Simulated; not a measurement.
System: zincblende CuI, space group F-43m (No. 216), 2 atoms in the primitive cell; cubic a = 6.063 Å. Run without spin-orbit coupling: revPBE with D3(BJ) dispersion, JTH PAW, 8×8×8 k mesh, 1350 eV cutoff, Fermi-Dirac smearing of 0.15 eV. Run with it: revPBE, built-in PAW, 8×8×8 k mesh, 420 eV cutoff, Fermi-Dirac smearing of 0.1 eV. Neither carries moments.

Without spin-orbit coupling the direct gaps are 1.21 eV at Γ and 2.89 eV at L.

> What does spin-orbit coupling change near the gap?

The threefold valence top at Γ (six states with spin) splits into a fourfold level on top and a twofold one 0.41 eV below it, the split-off level. The vertical gap goes from 1.21 to 1.07 eV at Γ and from 2.89 to 2.84 eV at L. A third of the splitting is 0.14 eV, which accounts for the change at Γ: the fourfold level rises by about that much. The smallest gap over all k points computed narrows from 1.21 eV (valence top at Γ, conduction bottom at Γ) to 1.07 eV.

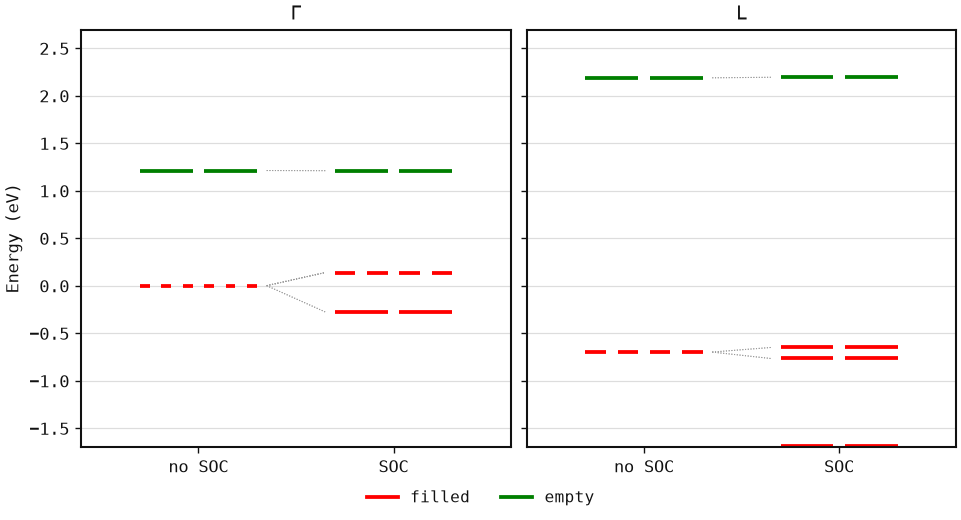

Levels at Γ and L, each bar one state with spin counted. Zero is the valence top without spin-orbit coupling, and the two sets are aligned on the mean of the six top valence states at Γ.

The two runs use different potential files, which adds a little to the differences. The PAW data sets were made with another functional. LDA, GGA and most meta-GGA functionals understate gaps.

Of two timed runs behind this (inputs of 2 atoms), the shorter took 17 s of wall time and the longer 30 s, on one thread of Arm Neoverse V1. Among them: revPBE+D3(BJ) single point, 17 s. Launch command: `dft run input.yaml --threads 1 --pin off --max-ram 2560MiB --backend cpu --events-out ev --progress --plain --runs-dir out`. The hosts were shared, so the times are rough. The program was a development build.
